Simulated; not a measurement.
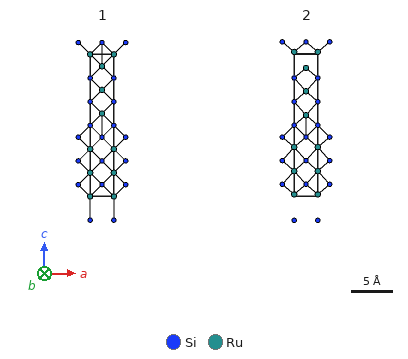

Two geometries of an interface cell of composition SiRu, drawn at one scale. One is the start of a relaxation, the other its converged end. The picture is a ball-and-stick view of the cell of the calculation, seen along the b axis.

These are results of DFT PBE, scalar-relativistic, plane waves, PAW, not measurements. (plane-wave cutoff 420 eV; k-point mesh 12 × 12 × 2; occupations gaussian; smearing width 0.1 eV; no spin polarisation; cell relaxed at fixed a, b, alpha, beta, gamma; force threshold 0.02 eV/Å; at most 45 steps)

Question: Which geometry has the lower energy?

Answer: Structure 2 is the relaxed one. Case: antiphase boundary on (0 0 1), species swapped. The largest moves relative to the cell, 0.26 Å, are those of Ru atoms. By element the largest moves are Ru 0.26 Å, Si 0.03 Å. The drawn cell changes as follows: a = b unchanged at 2.936 Å, c 17.616 → 17.666 Å (+0.3 %); the volume changes by +0.3 %. Some distances before and after: Ru–Ru 2.543 → 2.874 Å, Ru–Si 2.936 → 3.231 Å, Ru–Si 2.936 → 2.712 Å, Ru–Si 2.543 → 2.419 Å. Bond angles that change, for instance: Si–Ru–Si 109.5° → 118.2°, Si–Ru–Si 70.5° → 74.7°. After 6 accepted moves (7 points after the start) the energy has fallen by 1.355 eV per cell of the calculation. Largest force component: 5.1 eV/Å at the start, 0.013 eV/Å at the end. The pressure goes from 6.59 to 6.05 GPa. At 1 point the geometry stayed and the basis and grid were re-selected for the new cell (energy shift of 0.1 meV per cell of the calculation at most each time).

Time and hardware: the PBE cell relaxation behind this (12 atoms in its input) took 3.3 min of wall time on 2 threads of Arm Neoverse V1, with a peak memory of 0.75 GiB. The command was `dft run input.yaml --threads 2 --pin off --max-ram 5120MiB --backend cpu --events-out ev --progress --plain --runs-dir out`. The host was shared with other jobs. The program was a development build.
